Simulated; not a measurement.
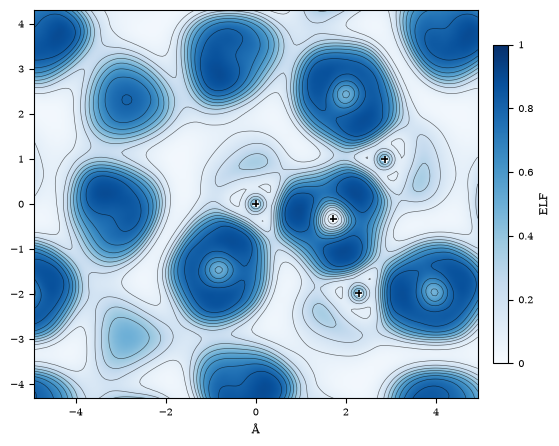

The electron localisation function on a plane through atoms (crosses mark nuclei in the plane).

These are results of an electronic-structure code, DFT, PBE, plane-wave PAW, default files, scalar-relativistic, not measurements.

Candidates:
A. Si₃N₄, a = 6.47 Å, b = 6.47 Å, c = 6.47 Å, α = 90.00°, β = 90.00°, γ = 90.00°. Space group I-43d.
B. NbPO₅, a = 6.51 Å, b = 6.51 Å, c = 4.21 Å, α = 90.00°, β = 90.00°, γ = 90.00°. Space group P4/nmm; a cell that goes back to a database of computed crystals (as listed there, or changed since), not necessarily the ambient phase; not relaxed (largest force 0.8 eV/Å); computed pressure about −2 GPa in this cell.
C. CaH₈Cl₂O₄, a = 6.43 Å, b = 6.52 Å, c = 8.59 Å, α = 92.39°, β = 97.86°, γ = 110.41°. Space group P-1; a cell that goes back to a database of computed crystals (as listed there, or changed since), not necessarily the ambient phase; not relaxed (largest force 0.4 eV/Å).

Which system is this?

Candidate A: Si₃N₄ on the (111) plane of the conventional cell, which holds Si and N. Si–N (1.75 Å): the ELF peaks at about 0.90 between the atoms; a polar covalent bond.

Cost: 3 timed runs behind this (inputs of 14 to 30 atoms) took 12 to 38 s of wall time each, on one thread of various AMD EPYC and Intel Xeon processors. Launch command of the longest: `dft run input.yaml --threads 1 --pin off --max-ram 2560MiB --backend cpu --events-out ev --progress --plain --runs-dir out`. The hosts were shared with other jobs. The program was a development build.
